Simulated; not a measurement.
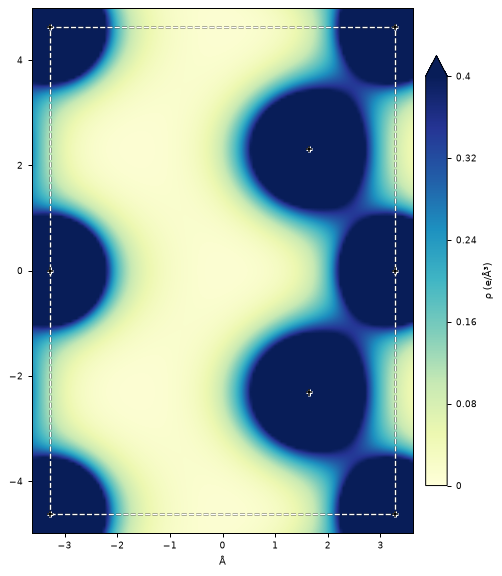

The valence electron density on a plane through atoms (crosses mark nuclei in the plane).

These are results of DFT PBE+D3(BJ), scalar-relativistic, plane waves, PAW, not measurements.

Candidates:
A. InSb, a = 6.55 Å, b = 6.55 Å, c = 6.55 Å, α = 90.00°, β = 90.00°, γ = 90.00°. Space group F-43m.
B. In₈SiSb₈H₄ (slab), a = 9.26 Å, b = 9.26 Å, c = 25.01 Å, α = 90.00°, β = 90.00°, γ = 120.00°. 

Which system is this?

Answer. Candidate A: InSb on the (110) plane of the conventional cell, which holds In and Sb. In–Sb (2.83 Å): ρ is about 0.35 e/Å³ halfway.

Of two timed runs behind this (inputs of 2 to 21 atoms), the shorter took 9.5 s of wall time and the longer 49 s, on 4 threads of Arm Neoverse V2. The hosts were shared with other jobs. The program was a development build.
